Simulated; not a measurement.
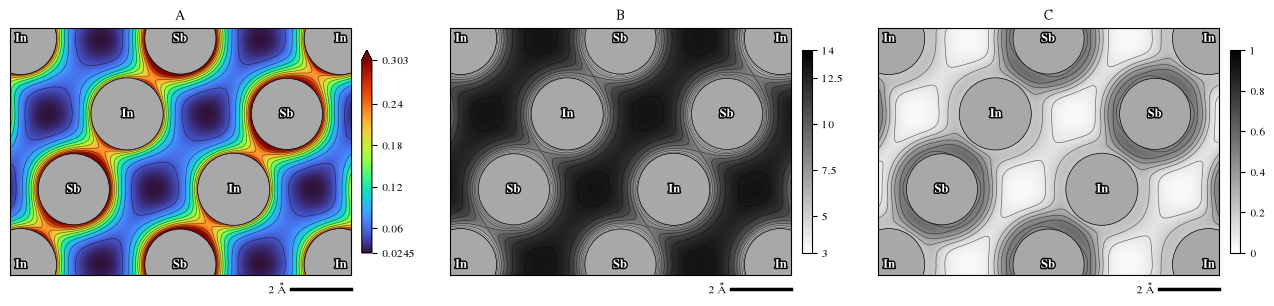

InSb: 3 fields on the (11̄0) plane of the calculation cell, with unlabelled colour scales. Grey discs cover the atomic cores.

Space group Fm-3m; a structure from a database of computed crystals, not necessarily the ambient phase.

The calculation used DFT PBE, scalar-relativistic, plane waves, PAW.

### The panels show electron localisation function, electrostatic potential energy of an electron and valence pseudo-density in some order. Assign them.

Panel A: valence pseudo-density. Panel B: electrostatic potential energy of an electron (low next to the atoms, rising into the space between them). Panel C: electron localisation function. From the grid: In–Sb (3.08 Å): ρ at the midpoint is about 0.23 e/Å³; the ELF is about 0.50 at the midpoint; no localised pair shows between them.

The PBE single point behind this (6 atoms in its input) took 45 s of wall time on 2 threads of Arm Neoverse V2, with a peak memory of 1.1 GiB. The host was shared, and the program was a development build.
